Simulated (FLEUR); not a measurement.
# WB: 5 runs along one coordinate

System: WB (Cmcm, 4 atoms in the cell).
Method: Kohn-Sham DFT of a periodic cell, LDA, all-electron, no spin polarisation (FLEUR MaX-R8.1 (later development tree)).

The 5 runs differ only in the geometry, by an even scaling of the cell at fixed fractional positions. The structure derives from a Materials Project entry.

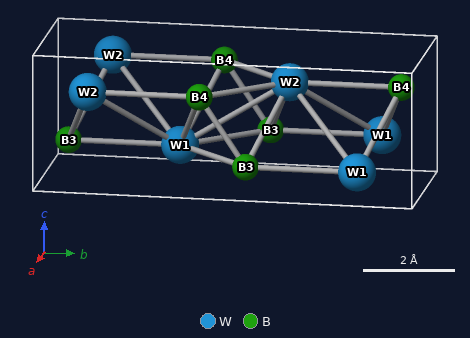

Figure 1. The structure of run 3 (ball-and-stick view of the cell 2 times as large as that of the calculation, set on its symmetry axes, seen slightly off an axis; atoms are numbered from 1 in the order of the input). An atom can appear more than once, as a periodic image.

### Input of run 3
```
<?xml version="1.0" encoding="UTF-8" standalone="no"?>
<fleurInput fleurInputVersion="0.39">
   <comment>
      BW                                                                                                  
   </comment>
   <calculationSetup>
      <cutoffs Kmax="4.56" Gmax="14.1" GmaxXC="14.1" numbands="0"/>
      <scfLoop itmax="60" minDistance="0.00001" maxIterBroyd="15" imix="Anderson" alpha="0.05" precondParam="0.0" spinf="2.0" sdNocoIR="T"/>
      <coreElectrons ctail="T" frcor="F" kcrel="0" coretail_lmax="0"/>
      <xcFunctional name="vwn" relativisticCorrections="F"/>
      <magnetism jspins="1"/>
      <soc l_soc="F" theta="0.0" phi="0.0" spav="F"/>
      <expertModes spex="0" secvar="F"/>
      <geometryOptimization l_f="F" forcealpha="1.0" forcemix="BFGS" epsdisp="0.00001" epsforce="0.00001"/>
      <ldaU l_linMix="F" mixParam="0.05" spinf="1.0"/>
   </calculationSetup>
   <cell>
      <bzIntegration valenceElectrons="62.0" mode="hist" fermiSmearingEnergy="0.00183747">
         <kPointListSelection listName="default-1"/>
         <!-- k-points included here -->
         <xi:include xmlns:xi="http://www.w3.org/2001/XInclude" href="kpts.xml"> </xi:include>
      </bzIntegration>
      <!-- symmetry operations included here -->
      <xi:include xmlns:xi="http://www.w3.org/2001/XInclude" href="sym.xml"> </xi:include>
      <bulkLattice scale="1.0000000000">
         <bravaisMatrix>
            <row-1>    2.9874794821204551    -8.0145470979466928     0.0000000000000000</row-1>
            <row-2>    2.9874794821204551     8.0145470979466928     0.0000000000000000</row-2>
            <row-3>    0.0000000000000000     0.0000000000000000     5.8489414059917619</row-3>
         </bravaisMatrix>
      </bulkLattice>
   </cell>
   <atomSpecies>
      <species name="Tungsten (W)" element="W" atomicNumber="74">
         <mtSphere radius="2.36" gridPoints="807" logIncrement="0.016"/>
         <atomicCutoffs lmax="10" lnonsphr="10"/>
         <electronConfig flipSpins="F">
            <coreConfig>(1s1/2) (2s1/2) (2p1/2) (2p3/2) (3s1/2) (3p1/2) (3p3/2) (4s1/2) (3d3/2) (3d5/2) (4p1/2) (4p3/2) (4d3/2) (4d5/2)</coreConfig>
            <valenceConfig>(5s1/2) (5p1/2) (5p3/2) (6s1/2) (4f5/2) (4f7/2) (5d3/2) (5d5/2)</valenceConfig>
            <stateOccupation state="(5d3/2)" spinUp="0.800000" spinDown="0.800000"/>
            <stateOccupation state="(5d5/2)" spinUp="1.200000" spinDown="1.200000"/>
         </electronConfig>
         <energyParameters s="6" p="6" d="5" f="4"/>
         <lo type="SCLO" l="0" n="5" eDeriv="0"/>
         <lo type="SCLO" l="1" n="5" eDeriv="0"/>
         <lo type="SCLO" l="2" n="5" eDeriv="2"/>
         <lo type="SCLO" l="3" n="4" eDeriv="2"/>
      </species>
      <species name="Boron (B)" element="B" atomicNumber="5">
         <mtSphere radius="1.58" gridPoints="539" logIncrement="0.019"/>
         <atomicCutoffs lmax="8" lnonsphr="8"/>
         <electronConfig flipSpins="F">
            <coreConfig>(1s1/2)</coreConfig>
            <valenceConfig>(2s1/2) (2p1/2) (2p3/2)</valenceConfig>
            <stateOccupation state="(2p1/2)" spinUp="0.166667" spinDown="0.166667"/>
            <stateOccupation state="(2p3/2)" spinUp="0.333333" spinDown="0.333333"/>
         </electronConfig>
         <energyParameters s="2" p="2" d="3" f="4"/>
         <lo type="SCLO" l="0" n="2" eDeriv="2"/>
         <lo type="SCLO" l="1" n="2" eDeriv="2"/>
         <lo type="SCLO" l="2" n="3" eDeriv="2"/>
      </species>
   </atomSpecies>
   <atomGroups>
      <atomGroup species="Tungsten (W)">
         <relPos label="                   1">.1446147700 -.1446147700 1.000/4.000</relPos>
         <relPos label="                   2">-.1446147700 .1446147700 -1.000/4.000</relPos>
         <force calculate="T" relaxXYZ="TTT"/>
      </atomGroup>
      <atomGroup species="Boron (B)">
         <relPos label="                   3">.4389781600 -.4389781600 1.000/4.000</relPos>
         <relPos label="                   4">-.4389781600 .4389781600 -1.000/4.000</relPos>
         <force calculate="T" relaxXYZ="TTT"/>
      </atomGroup>
   </atomGroups>
   <output dos="F" band="F" slice="F">
      <checks vchk="F" cdinf="F"/>
      <bandDOS minEnergy="-.5*Htr" maxEnergy="0.5*Htr" sigma="0.015" storeEVData="T"/>
      <vacuumDOS vacdos="F" integ="F" star="F" nstars="0" locx1="0.0" locy1="0.0" locx2="0.0" locy2="0.0" nstm="0" tworkf="0.0"/>
      <unfoldingBand unfoldBand="F" supercellX="1" supercellY="1" supercellZ="1"/>
      <plotting iplot="0" polar="F">
         <plot TwoD="T" vec1="  1.0  0.0  0.0" vec2="  0.0  1.0  0.0" vec3="  0.0  0.0  1.0" zero="  0.0  0.0  0.0" file="plot"/>
      </plotting>
      <chargeDensitySlicing numkpt="0" minEigenval="0.0" maxEigenval="0.0" nnne="0" pallst="F"/>
      <specialOutput eonly="F"/>
      <moessbauerParams electricFieldGradient="T" isomerShift="T" coreHyperfine="T" valenceHyperfine="T"/>
      <magneticCircularDichroism mcd="F" energyLo="-10.0" energyUp="0.0"/>
   </output>
  <!-- We include the file relax.xml here to enable relaxations (see documentation) -->
  <xi:include xmlns:xi="http://www.w3.org/2001/XInclude" href="relax.xml"> <xi:fallback/> </xi:include>
</fleurInput>
```

Command:
```bash
inpgen -f crystal.txt -profile fastHighL; fleur_MPI
```

Lattice vectors (Å) and fractional positions of run 3:
```
   1.580906   -4.241116    0.000000
   1.580906    4.241116    0.000000
   0.000000    0.000000    3.095127
W   0.144615  0.855385  0.250000
W   0.855385  0.144615  0.750000
B   0.438978  0.561022  0.250000
B   0.561022  0.438978  0.750000
```

Run 2 has the same physical settings and fractional positions; its lattice vectors (Å) are:
```
   1.559540   -4.183796    0.000000
   1.559540    4.183796    0.000000
   0.000000    0.000000    3.053295
```

### Results, with one run withheld

| run | volume per atom (Å³) | free energy per atom, from the lowest run given (meV) |
| --- | --- | --- |
| 1 | 9.754 | 3.78 |
| 2 | 9.961 | ? |
| 3 | 10.376 | 0.00 |
| 4 | 10.791 | 42.24 |
| 5 | 10.999 | 74.19 |

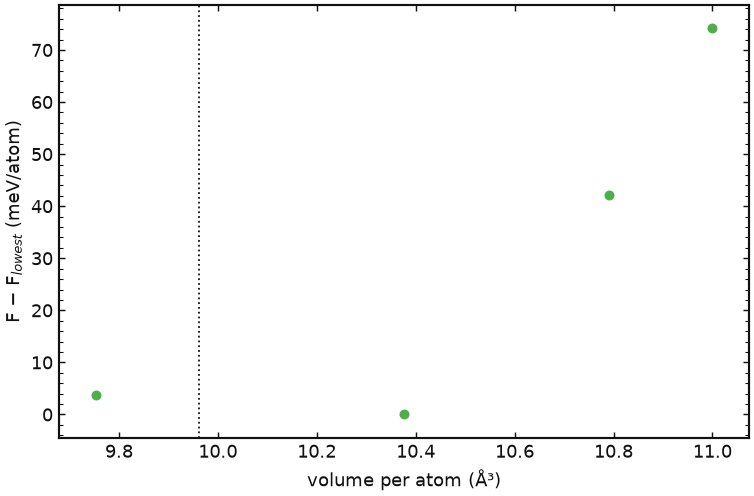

Figure 2. Free energy per atom of the runs given; the dotted line marks run 2.

Fit the runs given and predict run 2.

A quadratic polynomial in V^(−2/3) (the Birch–Murnaghan form), fitted to the 4 runs given, misses them by at most 0.06 meV per atom. With x = V^(−2/3) − 0.20906 Å⁻², it reads F = 6.1246 − 5972.2 x + 5.7423e+05 x² (meV per atom). At run 2 it gives −7.65 meV per atom, and the run itself gives −7.75. The fit has its minimum at 10.083 Å³ per atom, where V d²F/dV² gives 372 GPa. Cell shape and fractional positions are held, so this is the stiffness under even scaling; the relaxed bulk modulus wasn't computed.

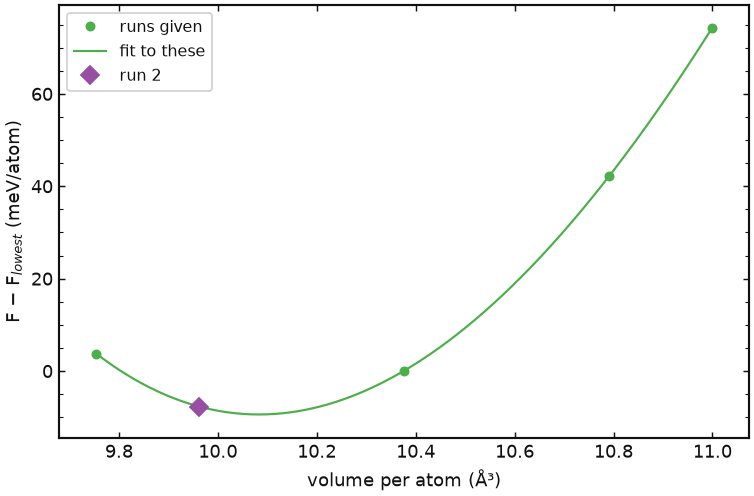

Figure 3. The fit and the withheld run.

### End of the output (run 2)
```
[...]

 Iteration:    11   Distance:       0.00218324 me/bohr^3
Nuclear radius smaller than smallest radial mesh point for atom type 2 -- skipping its core isomer shift
Nuclear radius smaller than smallest radial mesh point for atom type 2 -- skipping its isomer shift

 Iteration:    12   Distance:       0.00166832 me/bohr^3
Nuclear radius smaller than smallest radial mesh point for atom type 2 -- skipping its core isomer shift
Nuclear radius smaller than smallest radial mesh point for atom type 2 -- skipping its isomer shift

 Iteration:    13   Distance:       0.00026312 me/bohr^3
Nuclear radius smaller than smallest radial mesh point for atom type 2 -- skipping its core isomer shift
Nuclear radius smaller than smallest radial mesh point for atom type 2 -- skipping its isomer shift

 Iteration:    14   Distance:       0.00004737 me/bohr^3
Nuclear radius smaller than smallest radial mesh point for atom type 2 -- skipping its core isomer shift
Nuclear radius smaller than smallest radial mesh point for atom type 2 -- skipping its isomer shift

 Iteration:    15   Distance:       0.00004078 me/bohr^3
Nuclear radius smaller than smallest radial mesh point for atom type 2 -- skipping its core isomer shift
Nuclear radius smaller than smallest radial mesh point for atom type 2 -- skipping its isomer shift

 Iteration:    16   Distance:       0.00003781 me/bohr^3
Nuclear radius smaller than smallest radial mesh point for atom type 2 -- skipping its core isomer shift
Nuclear radius smaller than smallest radial mesh point for atom type 2 -- skipping its isomer shift

 Iteration:    17   Distance:       0.00002088 me/bohr^3
Nuclear radius smaller than smallest radial mesh point for atom type 2 -- skipping its core isomer shift
Nuclear radius smaller than smallest radial mesh point for atom type 2 -- skipping its isomer shift

 Iteration:    18   Distance:       0.00000347 me/bohr^3

 ********************************************************************
 Run finished successfully
 Stop message:
   all done
 ********************************************************************
```

Notes: Spin–orbit coupling is left out, which matters for W.

Cost: 5 timed runs behind this (LDA equation of state; inputs of 4 atoms) needed 3.7 to 4.3 min of wall time each (median 4 min), on one thread of Arm Neoverse V2. The hosts were shared with other jobs.
